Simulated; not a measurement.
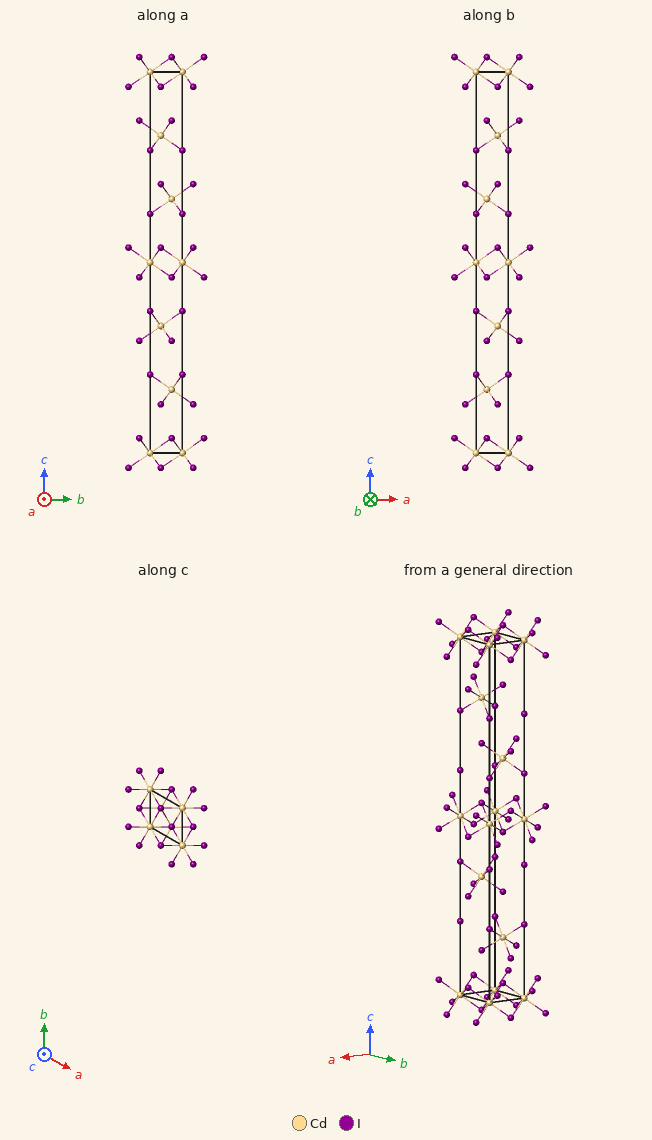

Drawn in the ball-and-stick manner and seen along the a axis, along the b axis, along the c axis and from a general direction. The lines enclose the conventional unit cell; boundary atoms appear with their images. Some atoms of the next cells are drawn as well.

The composition is CdI2.

> Which atoms are bonded to Cd?

Each Cd has six I in an octahedral arrangement.

> Give the coordination environment of I.

Each I has three Cd in a trigonal pyramidal arrangement.

> In how many dimensions do the bonds extend?

The contacts within bonding distance build CdI2 layers parallel to (001).

The model was built from a structure based on an entry of the Materials Project. Earlier steps of the study may have refined or changed the cell and positions. An electronic-structure calculation with the program was run on it.

Run time: a run of the PBE+D3(BJ) single point behind this (6 atoms in its input) took 3.4 s of wall time on 4 threads (processor not recorded). The program was a development build.
